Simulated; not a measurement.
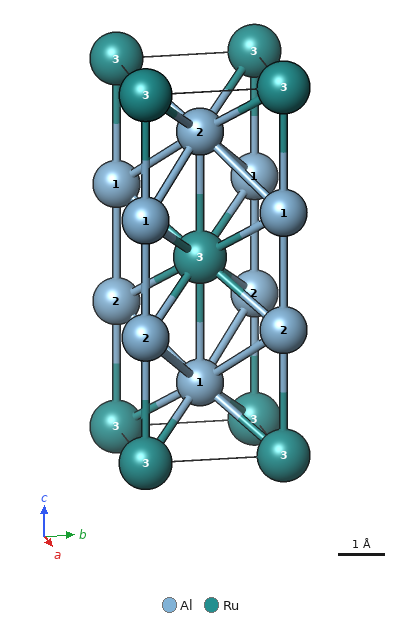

**Figure 1.** The structure as given in the input (ball-and-stick view of the cell 2 times as large as that of the calculation, set on its symmetry axes, seen slightly off an axis; atoms are numbered from 1 in the order of the input). An atom can appear more than once, as a periodic image.

**Al$_{2}$Ru: single-point calculation**

The run: single-point calculation of Al$_{2}$Ru (I4/mmm, 3 atoms in the cell). Method and program: DFT PBEsol, scalar-relativistic, plane waves, PAW, no spin polarisation.

The structure derives from a Materials Project entry. Figures and captions count atoms from 1; the log counts them from 0 in places.

**What the program printed**
```
Engine: dft, aarch64-unknown-linux-gnu
Pseudopotentials: kind: paw
Pseudopotential: Al, paw, valence charge 3, recommended cutoff 420 eV (normal), Al.paw
Pseudopotential: Ru, paw, valence charge 16, recommended cutoff 420 eV (normal), Ru.paw
Functional definition: PBEsol
  exchange = pbesol_x
  correlation = pbesol_c
Crystal: 3 atoms, lattice volume = 41.119 Å³
Basis set: ecut = 420 eV, 795 PW (Γ), exchange–correlation on 64×64×64 points (8 copies of the dense FFT grid, shifted against one another)
Bands: 15, of which v1, the nominal top of the filled ones, is band 11 counted from 1 (10 counted from 0)
Symmetry: 16 space group operations
Space group: I4/mmm (ITA 139), of the structure as read, at distance tolerance 3.5e-5 Å
k-points: 480 of 5832
Non-local potential: Al, projectors of the file, l = 0: 2, l = 1: 2, l = 2: 1
Non-local potential: Ru, projectors of the file, l = 0: 3, l = 1: 2, l = 2: 2, l = 3: 1
PAW form: soft (Blöchl's): semilocal exchange-correlation on the pseudo side does not see the compensation charge
PAW frozen core: Al, regenerated for the run's functional, and the local potential with it (the file was generated under x = pbe(κ = 0.804, μ = 0.2195149727645171), c = pbe(β = 0.06672455060314922))
PAW frozen core: Ru, regenerated for the run's functional, and the local potential with it (the file was generated under x = pbe(κ = 0.804, μ = 0.2195149727645171), c = pbe(β = 0.06672455060314922))
PAW one-centre angular grid: Al, 110 points (default); XC on 64 Gauss nodes
PAW one-centre angular grid: Ru, 590 points (default); XC on 64 Gauss nodes
Initial density: superposition of atomic densities (neutral atoms: chi_scale 0, normalization atom), corrected by the library's trained network
Initial wavefunctions: pseudopotential atomic-orbital guess
Functional: x = pbesol(κ = 0.804, μ = 0.12345679012345678), c = pbesol(β = 0.046)
SCF iter   1: F=—  HF=-6867.579975 eV  |F-HF|=—  |Δ(HF+E_count)|=         —  Δρ=8.46e-3  dr2=3.77e-2  ethr=1.77e-3  ⟨swp⟩=5.2  Hψ=38830  notcnv=0
preconditioner: auto → Kerker (q_TF=auto, 2.458 Å⁻¹)  [metal: Δε(μ)=0.096 eV  Ē_g=7.311 eV  σ=0.100 eV  W_gap=0.49  n_scr=10 (ndim 8)  ℏωp=21.7 eV  f_vac=0.000  D(μ)=0.12/eV (n_scr^D=0)]
SCF iter   2: F=—  HF=-6867.574422 eV  |F-HF|=—  |Δ(HF+E_count)|=   5.55e-3  Δρ=3.67e-3  dr2=7.67e-3  ethr=1.71e-4  ⟨swp⟩=1.0  Hψ=11040  notcnv=0
SCF iter   3: F=—  HF=-6867.572943 eV  |F-HF|=—  |Δ(HF+E_count)|=   1.48e-3  Δρ=7.17e-4  dr2=2.49e-4  ethr=3.48e-5  ⟨swp⟩=2.4  Hψ=10312  notcnv=0
SCF iter   4: F=—  HF=-6867.572869 eV  |F-HF|=—  |Δ(HF+E_count)|=   7.43e-5  Δρ=1.12e-4  dr2=4.76e-6  ethr=1.13e-6  ⟨swp⟩=2.5  Hψ=11965  notcnv=0
SCF iter   5: F=—  HF=-6867.572873 eV  |F-HF|=—  |Δ(HF+E_count)|=   4.58e-6  Δρ=3.29e-5  dr2=5.36e-7  ethr=2.16e-8  ⟨swp⟩=2.2  Hψ=11327  notcnv=0
SCF iter   6: F=-6867.572873 eV  HF=-6867.572873 eV  |F-HF|=5.67e-9  |Δ(HF+E_count)|=   1.15e-7  Δρ=6.45e-6  dr2=1.28e-8  ethr=4.55e-10  ⟨swp⟩=8.5  Hψ=48311  notcnv=0
SCF 1 converged in 6 iterations: F = -6867.572873 eV  dr2 = 1.28e-8
  greatest PAW one-centre occupation: 0.999 electrons in one spin orbital (limit 2), on the Ru atom at site 2 (counted from 0), in its partial waves of l = 0
```

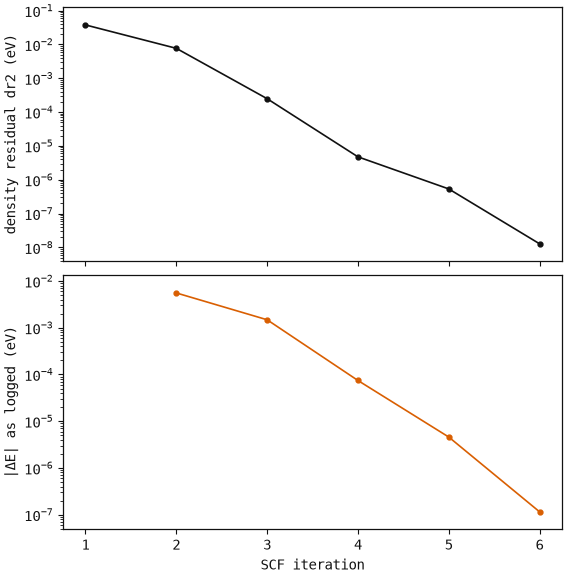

**Figure 2.** Convergence of the self-consistent field: density residual dr2 and size of the energy change against the SCF iteration. The residual falls at every step.

```
SCF converged after 6 iterations
Free energy (F): -6867.572873 eV
Harris-Foulkes:  -6867.572873 eV  (|F-HF|=5.67e-9)
Internal energy: -6867.571627 eV  (E = F + TS)
E sigma→0 (E₀):  -6867.572250 eV
Entropy (-TS):   -0.001246 eV (-0.415 meV/atom)
Fermi energy:    14.019102 eV
--- Per-component energies (eV) ---
  E_band       = -145.790691
  E_kinetic    = 566.615635
  E_local      = -2145.288278  (includes V_loc(G=0)·N_el)
  E_nonlocal   = 366.012046
  E_hartree    = 799.141875
  E_xc         = -271.101410
  E_vxc        = -300.654915  (∫ρ·V_xc dr)
  E_paw        = -4309.859270  (= ΣΔE_a)
  E_vpaw       = -230.754667  (= ΣTr[D̂ρ^β])
  E_aug_tail   = -0.000193  (compensation charges beyond the density's cutoff)
  E_ewald      = -1873.383606
  E_core_change = 0.291574  (= ΣΔE_core)
  E_smearing   = -0.001246  (= −TS)
  E_closure    = 0.000000  (closes the sum)
  Σ components = -6867.572873   (vs F -6867.572873, Δ=0.00e0)
--- Forces (eV/Å), atoms counted from 1 ---
  atom   1  Al    -0.00000000     0.00000000    -0.04891910
  atom   2  Al    -0.00000000     0.00000000     0.04891910
  atom   3  Ru     0.00000000     0.00000000     0.00000000
  max |Σ_I F_I| component: 2.43e-17 eV/Å
--- Stress (GPa, compression-positive) ---
       -0.194032      -0.000000       0.000000
       -0.000000      -0.194032       0.000000
        0.000000      -0.000000      -0.900363
  P = ⅓ Tr σ = -0.4295 GPa (-4.295 kbar)
--- Band table (eV; the first three rows and the last of 480) ---
  k-point 0: bands = ["-58.5012", "-28.5445", "-28.5445", "-28.4711", "3.0983", "8.5804", "10.1807", "12.0222", "12.0222", "12.0280", "13.0596", "16.4023", "18.6596", "20.1163", "20.1163"]
  k-point 1: bands = ["-58.5007", "-28.5483", "-28.5481", "-28.4703", "3.2001", "8.6692", "10.2255", "11.4683", "11.8854", "12.6584", "12.9273", "16.3820", "18.2660", "19.5425", "19.9352"]
  k-point 2: bands = ["-58.4991", "-28.5593", "-28.5583", "-28.4680", "3.5018", "8.9245", "10.3611", "11.0137", "11.5169", "12.5487", "13.3180", "16.3405", "17.7029", "18.5788", "19.5789"]
  k-point 479: bands = ["-58.5012", "-28.5446", "-28.5446", "-28.4735", "4.9324", "5.5783", "10.0206", "11.3836", "12.4567", "12.4567", "13.0850", "17.1625", "17.1625", "20.2889", "20.4613"]
--- Löwdin populations: 3 sites ---
  site symbol       q [e]
     0     Al      2.9431
     1     Al      2.9431
     2     Ru     15.9792
  spilling = 0.006117 (of n_electrons = 22.000000)
```

**File populations.tsv**
```
# site	symbol	l	j	q
# orbitals = lowdin
# n_electrons = 22.000000
# spilling = 0.006117
0	Al	0_3S	-	0.777902
0	Al	1_3P	-	2.165239
1	Al	0_3S	-	0.777902
1	Al	1_3P	-	2.165239
2	Ru	0_4S	-	1.909658
2	Ru	0_5S	-	0.458092
2	Ru	1_4P	-	5.983110
2	Ru	2_4D	-	7.628292
```

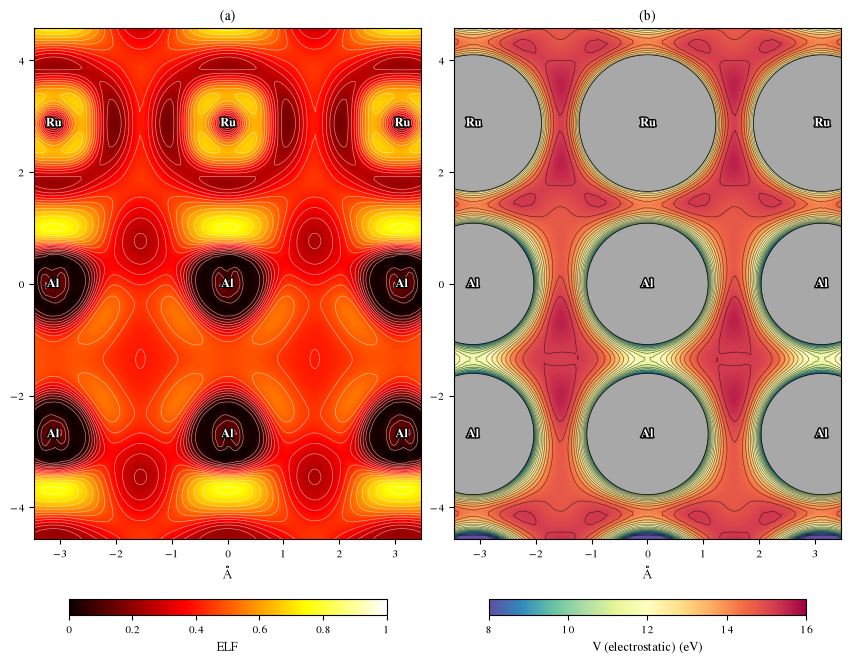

**Figure 3.** (a) ELF; (b) electrostatic potential (local pseudopotential plus Hartree) felt by an electron on the (100) plane of the conventional cell. Grey discs, where drawn, cover atomic cores. Al–Al (2.69 Å): the ELF is about 0.45 at the midpoint (no localised pair between them). Al–Ru (2.88 Å): the ELF is about 0.50 at the midpoint (no shared electron pair). The strong features right at Ru lie inside the PAW spheres (semicore, d or f shells) and say nothing about bonding. Outside the cores the potential energy rises away from the atoms and is highest about 1.7 Å from the nearest atoms; outside the discs it spans about 7 eV, and its zero is arbitrary. The plotted fields are those of the smooth pseudo-waves, so they aren't physical inside the PAW spheres.

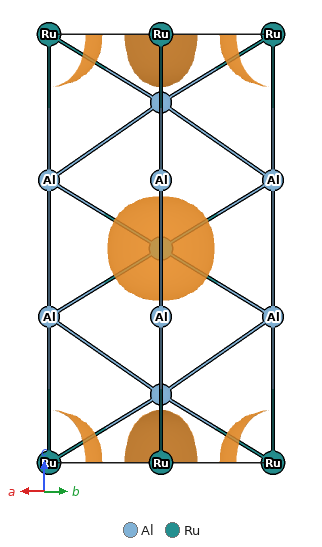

**Figure 4.** Isosurface of the valence charge density (pseudo) at 0.6 e/Å³ (orange), seen along [110]. Sticks mark near contacts. The outline is the cell set on symmetry axes. At this value the density breaks into separate islands; it holds about 60 % of the electrons treated as valence (semicore included). It is pinched off along the Al–Ru (2.58 Å), Al–Al (2.69 Å) and Al–Ru (2.88 Å) contacts. On the grid the lowest density along these lines, outside the cores, is 0.28 e/Å³ (Al–Ru, 2.58 Å), 0.22 e/Å³ (Al–Al, 2.69 Å) and 0.27 e/Å³ (Al–Ru, 2.88 Å).

This output came from the following input.

**The input**
```yaml
crystal:
  lattice:
    - [-1.56042162, 1.56042162, 4.22180559]
    - [1.56042162, -1.56042162, 4.22180559]
    - [1.56042162, 1.56042162, -4.22180559]
  atoms:
    - { symbol: Al, position: [0.65920219, 0.65920219, 0.0] }
    - { symbol: Al, position: [0.34079781, 0.34079781, 0.0] }
    - { symbol: Ru, position: [0.0, 0.0, 0.0] }
basis:
  ecutwfc: 420
kpoints:
  mp_grid: { grid: [18, 18, 18] }
hamiltonian:
  xc: pbesol
scf:
  occupations: { method: gaussian, width: 0.1 }
output:
  forces: true
  stress: true
  eigenvalues: true
  populations: true
  write_density: true
  write_potential: true
  elf: true
  volumetric_format: npy
```

Launched with:
```bash
dft run input.yaml --threads 1 --pin off --max-ram 2560MiB --backend cpu --events-out ev --progress --plain --runs-dir out
```

**Key numbers**

- outcome: converged
- space group (tolerance 0.01 Å): I4/mmm (139)
- electrons treated: 22
- free energy: −6867.5729 eV
- Fermi energy: 14.019 eV
- gap on the k-point mesh: none (metallic)
- pressure: −0.43 GPa
- largest force (length of the vector): 0.049 eV/Å
- hardware: 1 thread of Arm Neoverse V1, 24 GiB of memory available, shared host
- wall time: 22 s
- peak memory: 0.49 GiB
